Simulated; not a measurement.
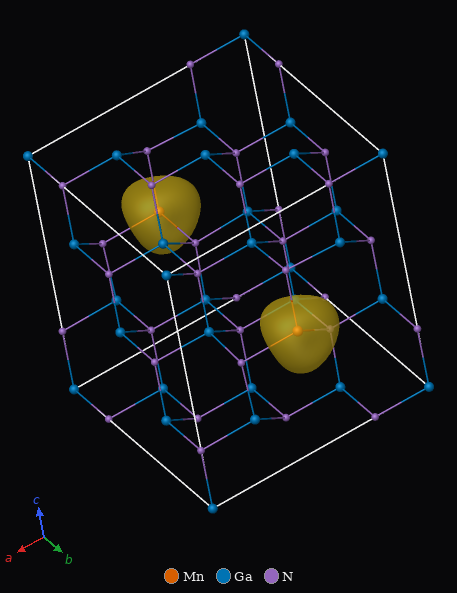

The picture shows: MnGa15N16 (cell charge −1, with a compensating background) (cell with a defect). Isosurfaces of the magnetisation density (up minus down) at +0.06 (yellow) and −0.06 e/Å³ (cyan), seen at an oblique angle. Sticks mark near contacts.

Spin-polarised.

Computed with DFT PBE, scalar-relativistic, plane waves, PAW.

```
Mn Ga N
1.0
    -4.54848    4.54848    4.54848
     4.54848   -4.54848    4.54848
     4.54848    4.54848   -4.54848
Mn Ga N
1 15 16
Direct
  0.50000 0.00000 0.50000
  0.50000 0.25074 0.25156
  0.50000 0.50000 0.00000
  0.75074 0.75156 0.50000
  0.50000 0.75156 0.75074
  0.75074 0.00000 0.25156
  0.74844 0.24844 0.99918
  0.00000 0.50000 0.50000
  0.74844 0.49918 0.74844
  0.00082 0.74926 0.24926
  0.00000 0.00000 0.00000
  0.25156 0.25074 0.50000
  0.99918 0.24844 0.74844
  0.24926 0.50082 0.24926
  0.24926 0.74926 0.00082
  0.25156 0.00000 0.75074
  0.76101 0.00000 0.50000
  0.75088 0.25088 0.25168
  0.74832 0.49920 0.99920
  0.00080 0.74912 0.50000
  0.75088 0.75168 0.75088
  0.00080 0.00000 0.24912
  0.99920 0.24832 0.99920
  0.24912 0.50080 0.50000
  0.99920 0.49920 0.74832
  0.23899 0.73899 0.23899
  0.24912 0.00000 0.00080
  0.50000 0.26101 0.50000
  0.25168 0.25088 0.75088
  0.50000 0.50080 0.24912
  0.50000 0.74912 0.00080
  0.50000 0.00000 0.76101
```

Q: Describe the spin distribution.

A: The largest spin moments sit on Mn: +3.7 μB in one cell of 32 atoms: a single local moment. The cell of the calculation (32 atoms) carries 5.0 μB of net spin moment. Only one sign reaches the isovalue.

Timing: a run of the PBE relaxation behind this (32 atoms in its input) needed 43 s of wall time on 4 threads of Arm Neoverse V1, with a peak memory of 1.6 GiB. Launch command: `dft run input.yaml --threads 4 --pin off --max-ram 6144MiB --backend cpu --events-out ev --progress --plain --runs-dir out`. The host was shared, and the program was a development build.
